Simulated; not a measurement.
# Calculations on AlRu

## 1. Relaxation

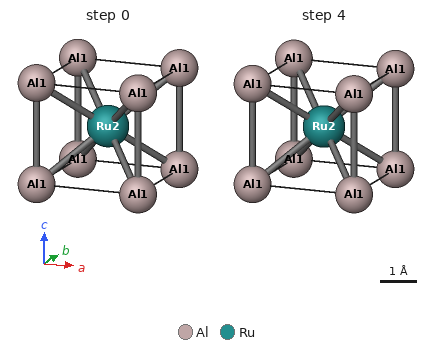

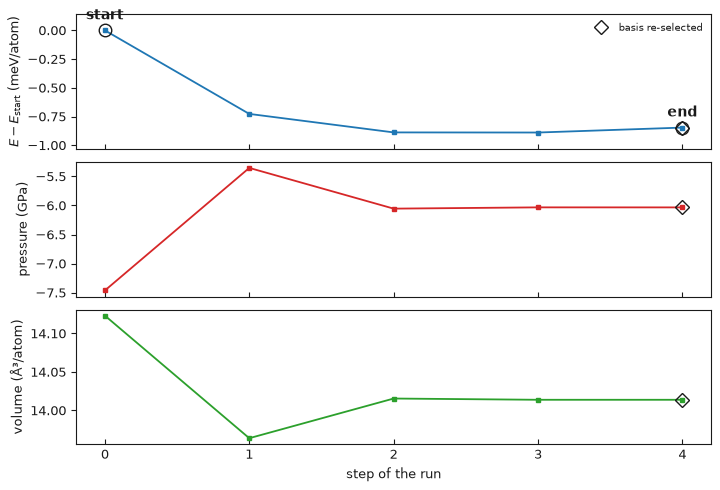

First and last geometry of a relaxation of a crystal of AlRu (set up in P4/mmm), with the history of the run. A ball-and-stick model of the cell of the calculation, seen slightly off an axis.

Case: biaxial strain in the a-b plane of +3.0 %; c and atoms relaxed.

These are results of DFT PBE, scalar-relativistic, plane waves, PAW, not measurements.

Input
```yaml
crystal:
  lattice:
    - [3.0943021612, 0.0, 0.0]
    - [0.0, 3.0943021612, 0.0]
    - [0.0, 0.0, 2.9501016721]
  atoms:
    - { symbol: Al, position: [0.0, 0.0, 0.0] }
    - { symbol: Ru, position: [0.5, 0.5, 0.5] }
basis:
  ecutwfc: 420
kpoints:
  mp_grid: { grid: [18, 18, 18] }
hamiltonian:
  xc: pbe
scf:
  occupations: { method: gaussian, width: 0.1 }
output:
  forces: true
  stress: true
  eigenvalues: true
  write_density: true
  write_potential: true
  elf: true
  volumetric_format: npy
relax:
  adjacent_minimum: "off"
  f_tol: 0.008
  max_steps: 40
  cell: { stress_tol: 0.015, fix: [a, b, gamma] }
```

Command:
```bash
dft run input.yaml --threads 1 --pin off --max-ram 2560MiB --backend cpu --events-out ev --progress --plain --runs-dir out
```

> What do the curves and the structures tell?

It converged. The atoms keep their places relative to the cell (all moves are under 0.005 Å). The drawn cell changes as follows: a = b unchanged at 3.094 Å, c 2.950 → 2.927 Å (−0.8 %); the volume changes by −0.8 %. Among the contacts that change: Ru2–Ru2 2.950 → 2.927 Å, Al1–Al1 2.950 → 2.927 Å, Al1–Ru2 2.639 → 2.632 Å. The space group stays P4/mmm (No. 123). After 3 accepted moves (4 points after the start) the energy has fallen by 0.8 meV per atom. All forces vanish by symmetry, so only the cell relaxes. Pressure: −7.46 GPa at the start and −6.03 GPa at the end. At 1 point the geometry stayed and the basis and grid were re-selected for the new cell (energy shift of less than 0.05 meV per atom at most each time).

```tsv
step	E − E(0), meV/atom	pressure, GPa	volume, Å³/atom	note
0	0.00	-7.46	14.123	
1	-0.73	-5.35	13.964	
2	-0.89	-6.05	14.015	
3	-0.89	-6.03	14.014	
4	-0.85	-6.03	14.014	same geometry, new basis
```

## 2. Relaxation

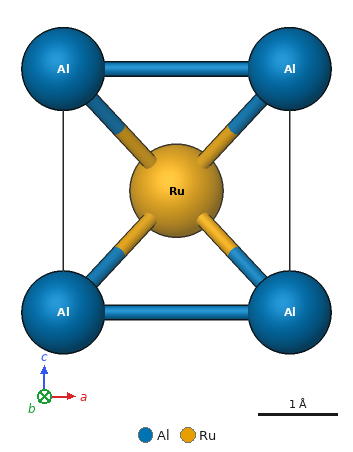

Crystalline AlRu (set up in P4/mmm), before the relaxation. The picture is a ball-and-stick view of the cell of the calculation, seen along the b axis.

Case: biaxial strain in the a-b plane of -4.5 %; c and atoms relaxed.

Method: DFT PBE, scalar-relativistic, plane waves, PAW.

Input
```yaml
crystal:
  lattice:
    - [2.868988897, 0.0, 0.0]
    - [0.0, 2.868988897, 0.0]
    - [0.0, 0.0, 3.0852896306]
  atoms:
    - { symbol: Al, position: [0.0, 0.0, 0.0] }
    - { symbol: Ru, position: [0.5, 0.5, 0.5] }
basis:
  ecutwfc: 420
kpoints:
  mp_grid: { grid: [18, 18, 18] }
hamiltonian:
  xc: pbe
scf:
  occupations: { method: gaussian, width: 0.1 }
output:
  forces: true
  stress: true
  eigenvalues: true
relax:
  adjacent_minimum: "off"
  f_tol: 0.008
  max_steps: 40
  cell: { stress_tol: 0.015, fix: [a, b, gamma] }
```

Launched with:
```bash
dft run input.yaml --threads 1 --pin off --max-ram 2560MiB --backend cpu --events-out ev --progress --plain --runs-dir out
```

Where does the relaxation end?

Answer. No atom moves by more than 0.005 Å relative to the cell. The volume changes by +2.0 %, with a = b unchanged at 2.869 Å, c 3.085 → 3.148 Å (+2.0 %). Among the contacts that change: Al1–Ru2 2.549 → 2.568 Å. The space group stays P4/mmm (No. 123). Over 1 accepted move (2 points after the start) the energy falls by 10.3 meV per cell of the calculation. All forces vanish by symmetry, so only the cell relaxes. The pressure goes from 15.91 to 11.07 GPa. The SCF was repeated once at an unchanged geometry on a basis and grid sized afresh for the cell, which shifted the energy by 0.2 meV per cell of the calculation at most. Cost: 33 s on 1 thread of Arm Neoverse V2, on a shared host, peak memory 0.46 GiB.

Step by step:

```tsv
step	E − E(0), meV/atom	pressure, GPa	volume, Å³/atom	note
0	0.00	15.91	12.698	
1	-5.01	11.07	12.955	
2	-5.13	11.07	12.955	same geometry, new basis
```

The end point in the same view:

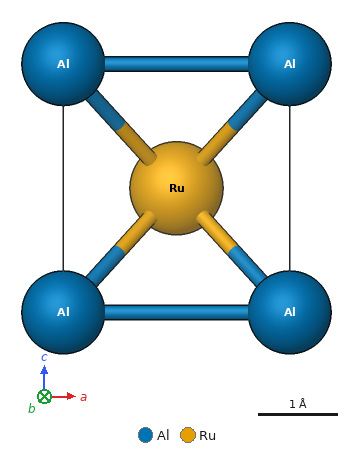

## 3. Series

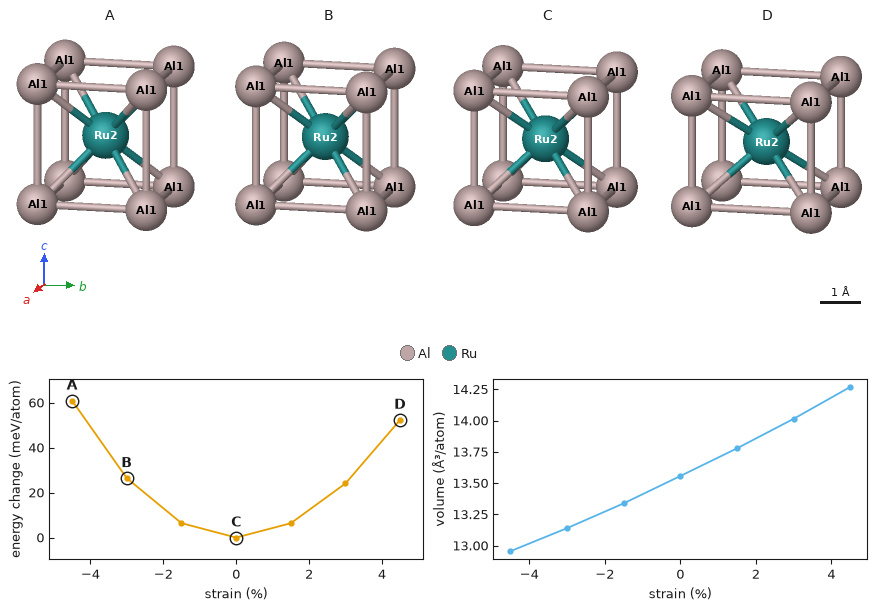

Members of a series of calculations on solid AlRu (set up in Pm-3m), marked on the first curve. Style: ball-and-stick. Shown: the cell of the calculation, slightly off an axis.

The calculation used DFT PBE, scalar-relativistic, plane waves, PAW. Settings: plane-wave cutoff 420 eV; k-point mesh 18 × 18 × 18; occupations gaussian; smearing width 0.1 eV; no spin polarisation.

Q: Which kind of strain is it, and how does the structure respond?

A: Biaxial strain in the a–b plane, c and atoms relaxed. A (strain −4.5 %): energy change 60.9 meV/atom, volume 12.96 Å³ per atom. B (strain −3.0 %): energy change 26.4 meV/atom, volume 13.14 Å³ per atom. C (strain 0.0 %): energy change 0.0 meV/atom, volume 13.56 Å³ per atom. D (strain 4.5 %): energy change 52.3 meV/atom, volume 14.27 Å³ per atom. The rest compares A with D. The drawn cell changes as follows: a = b 2.869 → 3.139 Å (+9.4 %), c 3.148 → 2.896 Å (−8.0 %); the volume changes by +10.1 %. Some distances before and after: Al–Al 2.869 → 3.139 Å, Ru–Ru 2.869 → 3.139 Å, Al–Al 3.148 → 2.896 Å.
